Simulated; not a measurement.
System: CdP$_{2}$.

Input file:

```
crystal:
  lattice:
    - [5.3591019099, 0.0, 0.0]
    - [0.0, 5.3591019099, 0.0]
    - [0.0, 0.0, 19.9748788581]
  atoms:
    - { symbol: Cd, position: [0.1271975135, 0.6529875062, 0.0485321691] }
    - { symbol: Cd, position: [0.8470124938, 0.6271975135, 0.7985321691] }
    - { symbol: Cd, position: [0.8728024865, 0.3470124938, 0.5485321691] }
    - { symbol: Cd, position: [0.1529875062, 0.3728024865, 0.2985321691] }
    - { symbol: Cd, position: [0.6271975135, 0.8470124938, 0.2014678309] }
    - { symbol: Cd, position: [0.3470124938, 0.8728024865, 0.4514678309] }
    - { symbol: Cd, position: [0.3728024865, 0.1529875062, 0.7014678309] }
    - { symbol: Cd, position: [0.6529875062, 0.1271975135, 0.9514678309] }
    - { symbol: P, position: [0.7868137828, 0.3081157127, 0.0652046817] }
    - { symbol: P, position: [0.1918842873, 0.2868137828, 0.8152046817] }
    - { symbol: P, position: [0.2131862172, 0.6918842873, 0.5652046817] }
    - { symbol: P, position: [0.8081157127, 0.7131862172, 0.3152046817] }
    - { symbol: P, position: [0.2868137828, 0.1918842873, 0.1847953183] }
    - { symbol: P, position: [0.6918842873, 0.2131862172, 0.4347953183] }
    - { symbol: P, position: [0.7131862172, 0.8081157127, 0.6847953183] }
    - { symbol: P, position: [0.3081157127, 0.7868137828, 0.9347953183] }
    - { symbol: P, position: [0.979844034, 1.0234741653, 0.1241041456] }
    - { symbol: P, position: [0.4765258347, 0.479844034, 0.8741041456] }
    - { symbol: P, position: [0.020155966, -0.0234741653, 0.6241041456] }
    - { symbol: P, position: [0.5234741653, 0.520155966, 0.3741041456] }
    - { symbol: P, position: [0.479844034, 0.4765258347, 0.1258958544] }
    - { symbol: P, position: [-0.0234741653, 0.020155966, 0.3758958544] }
    - { symbol: P, position: [0.520155966, 0.5234741653, 0.6258958544] }
    - { symbol: P, position: [1.0234741653, 0.979844034, 0.8758958544] }
basis:
  ecutwfc: 420
kpoints:
  mp_grid: { grid: [6, 6, 2] }
hamiltonian:
  xc: pbesol
scf:
  occupations: { method: gaussian, width: 0.02 }
output:
  forces: true
  stress: true
  eigenvalues: true
  write_density: true
  write_potential: true
  elf: true
  volumetric_format: npy
relax:
  adjacent_minimum: "off"
  f_tol: 0.005
  max_steps: 50
  cell: { stress_tol: 0.05 }
```

Run with:

```sh
dft run input.yaml --threads 8 --pin off --max-ram 22528MiB --backend cpu --events-out ev --progress --plain --runs-dir out
```

Below, planes, directions and counts refer to the conventional cell (a = 5.27 Å, b = 5.27 Å, c = 19.70 Å, α = 90.00°, β = 90.00°, γ = 90.00°).

The fields are those of the relaxed geometry.

Space group P4₃2₁2.

Theory: DFT PBEsol, scalar-relativistic, plane waves, PAW.

**Predict the valence pseudo-density and electron localisation function between the atoms.**

Cd–P (2.52 Å): ρ at the midpoint is about 0.45 e/Å³; the ELF peaks at about 0.90 in the valence shell of P, 0.9 Å from its nucleus, and is about 0.40 at the midpoint.
Cd–P (2.57 Å): ρ is about 0.42 e/Å³ halfway; the ELF peaks at about 0.95 in the valence shell of P, 0.8 Å from its nucleus, and is about 0.40 at the midpoint.

**Metal or insulator at this level of theory?**

It is gapped, with a Kohn–Sham gap of 1.4 eV on the k-point mesh (the band edges may lie off the mesh, which would make the gap smaller).

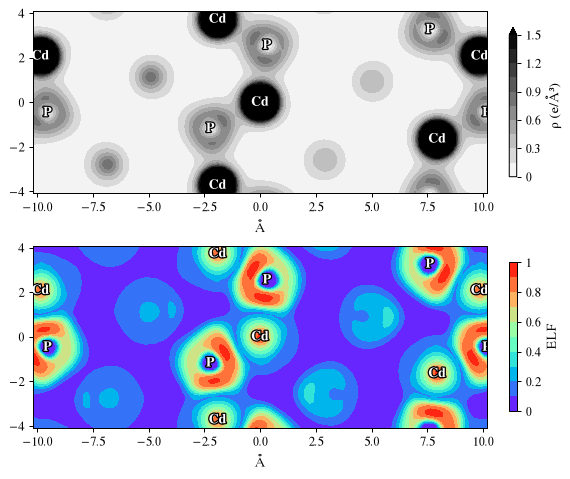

Computed valence pseudo-density and electron localisation function on the (110) plane of the conventional cell, in this order. Atoms just off the plane (Cd, 0.9 Å away) can leave unmarked features too.

Run time: the PBEsol cell relaxation behind this (24 atoms in its input) needed 3.2 min of wall time on 8 threads of Intel Xeon at 2.7 GHz, with a peak memory of 3.6 GiB. The host was shared, and the program was a development build.
